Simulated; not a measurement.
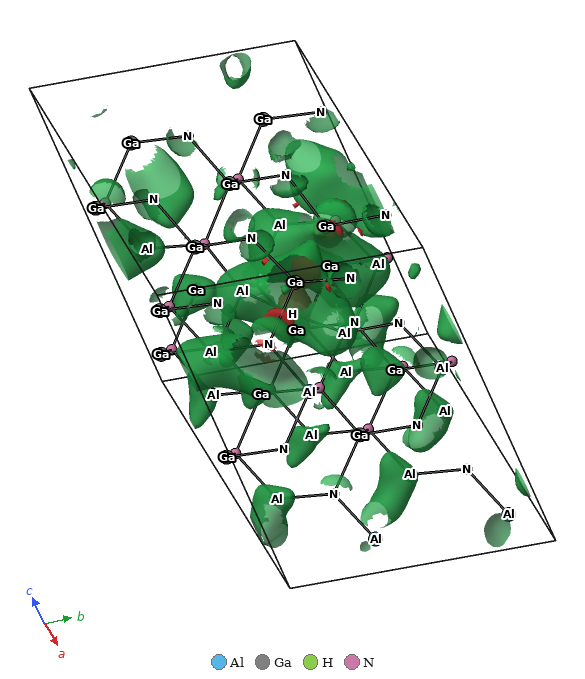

H on a nitrogen site in AlGaN2 (64-site supercell, charge −1 at the neutral defect's positions). Change of density from the neutral defect, for each electron added, positive where density is gained: green surfaces at +0.003 and red ones at −0.003 1/Å³, in the supercell (defect at the centre) seen at an oblique angle (the regions close to the nuclei are left out). Cores are masked to 0.8 Å (Al), 0.8 Å (Ga), 0.4 Å (H) and 0.6 Å (N).

Host space group P-4m2; k mesh 2×2×2, Gaussian smearing of 0.05 eV; spin-polarised; the charge is compensated by a uniform background, with no correction for the cell's size. The H atom has relaxed 1.3 Å away from where it was put; distances are from its end position. The host cell comes from a database of computed structures, not from a measurement. Periodic copies of the defect are only 8.9 Å apart, so its states may overlap. The defect started at one place with small seeded moments; other sites and spin states weren't tried.

All numbers below come from DFT PBE, scalar-relativistic, plane waves, PAW.

Core electrons are frozen (PAW), so the fields are smoothed inside the atomic spheres.

Question: Where does the charge come from or go?

Answer: The map is the change of the whole density, so it holds the host's screening as well as the carrier: about 10 % of it stands above the even share that like atoms far from the site hold, and under 10 % lies on the three atoms within 2.0 Å of the site, out of 64. The largest shares are on two Ga atoms 2.8 Å from the site (10 % together).
- Shares are sums over atomic cells sized by the Bader volumes.
- The moment goes from 0.0 to 0.5 μB; a value that isn't whole means levels partly filled under the smearing.
- The charged cell has no gap at its Fermi level and the moment changes by less than the charge: the charge is exchanged largely with partly filled bands or levels, so in this small cell it isn't a clean charge state of the defect, whatever the isolated defect does.

Cost: 4 timed runs behind this (inputs of 64 atoms) took 6.3 s to 6 min of wall time each, on 8 threads of Arm Neoverse V2. Launch command: `dft run input.yaml --threads 8 --pin off --max-ram 16384MiB --backend cpu --events-out ev --progress --plain --runs-dir out`. The machines were shared, so the times are rough. The program was a development build.
